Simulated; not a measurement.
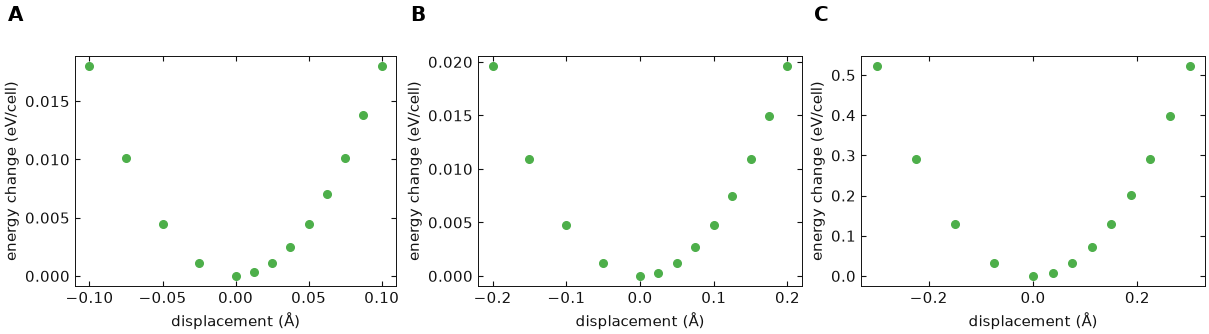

Each panel shows the energy change against displacement for one of these solids: HfB, Fm-3m (No. 225), 12.3 Å³/atom, moved element B, direction [0.57735, 0.57735, 0.57735]; Li₂S, Fm-3m (No. 225), 15.5 Å³/atom, moved element S, direction [0.0, 0.0, 1.0]; LiH, Fm-3m (No. 225), 8.4 Å³/atom, moved element Li, direction [0.0, -0.70711, -0.70711].

How it was computed, with an electronic-structure code: all atoms of one element of a crystal moved along a line, all else fixed, by plane-wave density functional theory with PAW datasets, free energies less that of the undisturbed cell, pressure positive in compression; scalar-relativistic. Level: PBE, no spin polarisation.

Match the panels to the solids.

Answer. A is Li₂S (energy change from 0.0000 eV/cell to 0.0180 eV/cell); B is LiH (energy change from 0.0000 eV/cell to 0.0196 eV/cell); C is HfB (energy change from 0.0000 eV/cell to 0.5220 eV/cell).

For HfB, limits of the calculation: reference crystal is not relaxed.

For Li₂S, limits of the calculation: reference crystal is not relaxed.

For LiH, limits of the calculation: reference crystal is not relaxed.

Timing: 27 of the runs behind this (PBE single point; inputs of 2 to 3 atoms) needed 0.43 to 43 s of wall time each (median 2.1 s), on one thread of Arm Neoverse V1 or Arm Neoverse V2. The hosts were shared with other jobs. The program was a development build.
